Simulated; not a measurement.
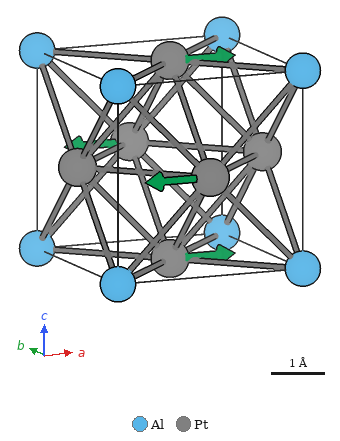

Lattice vibrations of crystalline AlPt3, space group Pm-3m (No. 221), at the zone centre. The optical levels lie at 103 (×3), 170 (×3), 221 (×3) cm⁻¹. One mode is drawn. The green arrows give the relative displacements of the atoms. Style: ball-and-stick. Shown: the cell of the calculation, slightly off an axis.

All numbers below come from an electronic-structure code, DFT PBEsol, scalar-relativistic, plane waves, PAW. Set-up: plane-wave cutoff 420 eV; k-point mesh 12 × 12 × 12; occupations fermi dirac; smearing width 0.15 eV; no spin polarisation.

The frequencies depend somewhat on the k-mesh and the smearing.

Which of these frequencies is the drawn mode's?

Answer. The level at 103 cm⁻¹. This is the T₂u mode (triply degenerate; one member of the set is drawn), the lowest optical level, silent by symmetry (neither infrared- nor Raman-active). The Al atoms stay at rest; all motion is along a; atoms of one kind move against one another, with no net shift of their sublattice.

Time and hardware: the PBEsol phonon run behind this took 5.9 min of wall time on one thread (processor not recorded). The program was a development build.
